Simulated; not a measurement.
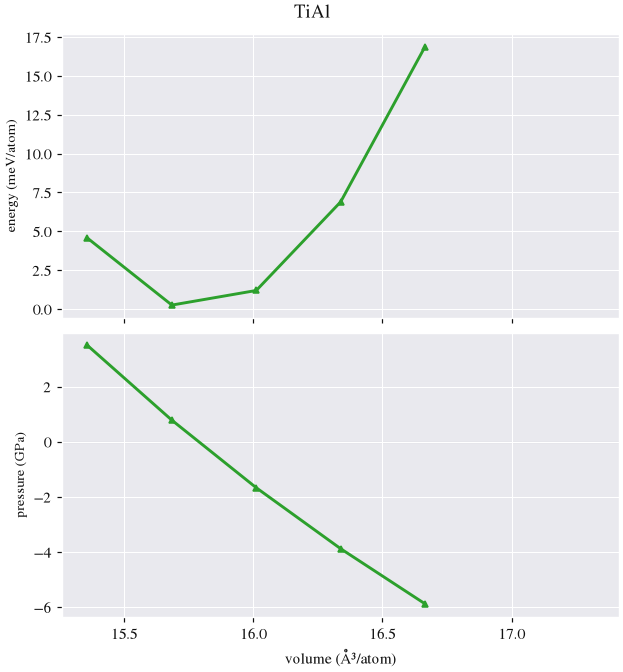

The picture above shows the energy and pressure against volume for TiAl, space group P4/mmm (No. 123).

Cell as given: a = 2.837 Å, b = 2.837 Å, c = 4.059 Å, α = 90.00°, β = 90.00°, γ = 90.00°; 2 atoms.

How it was computed, with an electronic-structure code: plane-wave DFT, no spin polarisation; energies at scaled volumes of the given cell, shape and fractions fixed, counted from the fit's minimum, third-order Birch-Murnaghan fit. Level: PBEsol.

k mesh 9×9×7; occupations Fermi–Dirac; smearing width 0.05 eV; potentials built-in PAW; wave cutoff 420 eV; density cutoff 1680 eV.

The points at volume 16.99 Å³/atom and 17.32 Å³/atom are left out of the plot. What values does the calculation give there?

```json
{"volume (Å³/atom)": "16.99", "energy (meV/atom)": "30.75", "pressure (GPa)": "-7.69"}
{"volume (Å³/atom)": "17.32", "energy (meV/atom)": "48.11", "pressure (GPa)": "-9.32"}
```

Caveats: the atomic fractions, and in a volume scan the shape, are frozen while scaling, which makes layered, chain and framework solids too stiff.

The PBEsol equation of state behind this (2 atoms in its input) took 5.9 s of wall time on 2 threads of Arm Neoverse V1. The host was shared with other jobs. The program was a development build.
